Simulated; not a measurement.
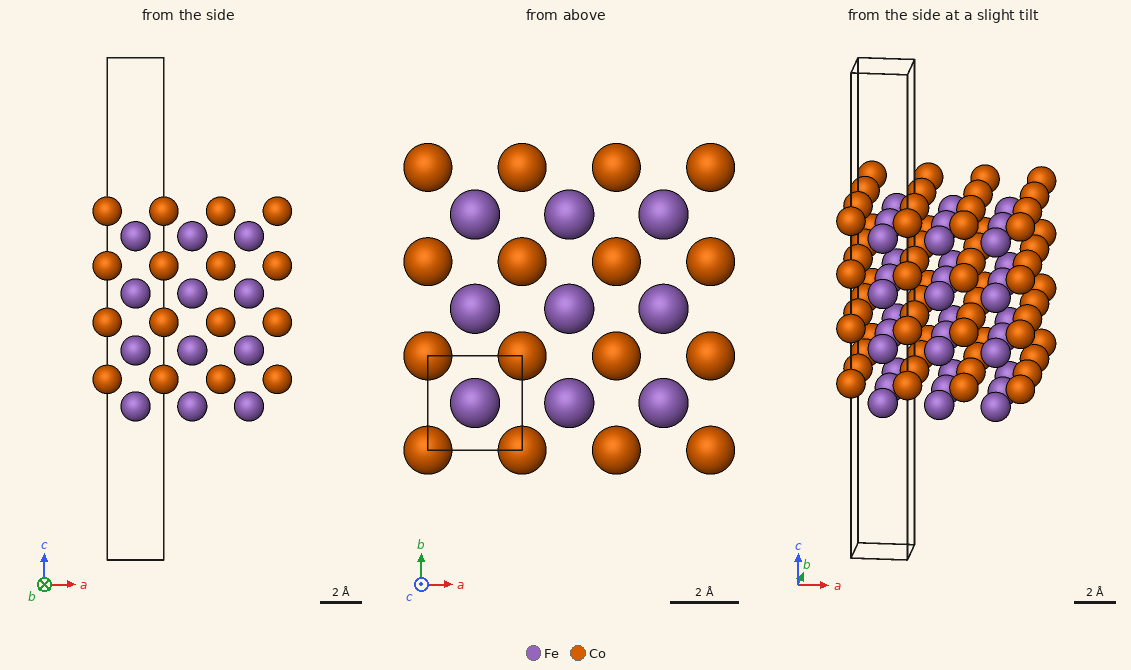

A spheres-only picture of a periodic slab, seen from the side, from above and from the side at a slight tilt. The surface normal points up in side views; the box is the simulation cell. 3×3 cells are drawn in the plane, with atoms at the edges repeated.

The cell holds 4 Fe, 4 Co. The slab was cut from bulk FeCo (Pm-3m).

> Which species face the vacuum on either side?

The top face ends in Co, the bottom face in Fe. The faces differ, so the slab can carry a dipole.

> How far apart are the outermost atoms along the normal?

About 10 Å from the lowest to the highest atom, with about 15 Å of vacuum to the next image.

> Count the planes and say what each contains, starting at the top.

Eight planes: Co / Fe / Co / Fe / Co / Fe / Co / Fe.

> Give the Miller indices of the face.

(1 0 0).

Electronic-structure method: DFT PBEsol, scalar-relativistic, plane waves, PAW. Parameters: a kinetic-energy cutoff of 420 eV, a 12×12×1 grid in reciprocal space, Gaussian smearing of 0.1 eV, collinear spins.

> Give the work function of each face.

4.17 eV at the top and 4.07 eV at the bottom.

The cell started as a structure based on an entry of the Crystallography Open Database, from which, or from its relaxed cell, a slab was cut. The atoms were relaxed in a fixed cell with DFT PBEsol, scalar-relativistic, plane waves, PAW.

The PBEsol relaxation behind this (8 atoms in its input) took 4 min (wall time) on 2 threads of Intel Xeon Platinum 8259CL (Skylake/Cascade Lake), with a peak memory of 1.1 GiB. The command was `dft run input.yaml --threads 2 --pin off --max-ram 5120MiB --backend cpu --events-out ev --progress --plain --runs-dir out`. The host was shared, and the program was a development build.
